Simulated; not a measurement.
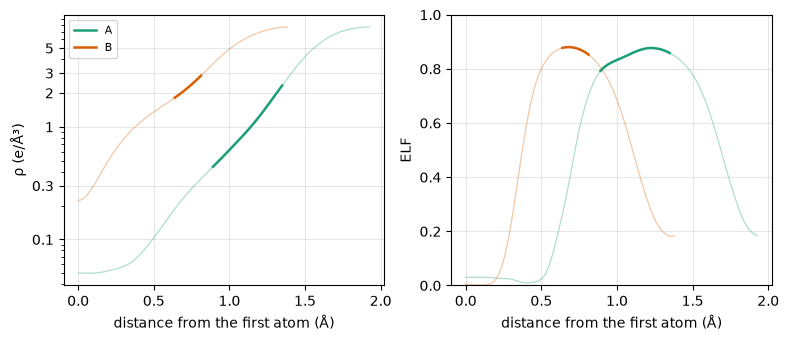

Figure. AlBO₃. Valence charge density (pseudo) and ELF along straight lines between neighbouring atoms. Thin, pale parts lie inside the atomic spheres.

Space group R-3c; a structure from a database of computed crystals, not necessarily the ambient phase; started from the database structure prototype, which need not be the ambient phase.

All numbers below come from an electronic-structure code, DFT, PBEsol, plane waves, PAW.

Core electrons are frozen (PAW), and the valence fields are smoothed inside the atomic spheres.

> Which curve belongs to which contact (Al–O and B–O)? The first atom named is at distance zero.

Curve A: Al–O (1.93 Å): ρ is about 0.55 e/Å³ halfway; the ELF peaks at about 0.90 in the valence shell of O, 0.7 Å from its nucleus, and is about 0.80 at the midpoint. Curve B: B–O (1.38 Å): ρ is about 2 e/Å³ halfway; the ELF peaks at about 0.90 between the atoms, as expected for a shared but strongly polarised pair.

Time and hardware: the PBEsol relaxation behind this (10 atoms in its input) needed 7.6 s of wall time on 4 threads of Arm Neoverse V2, with a peak memory of 0.44 GiB. The host was shared, and the program was a development build.
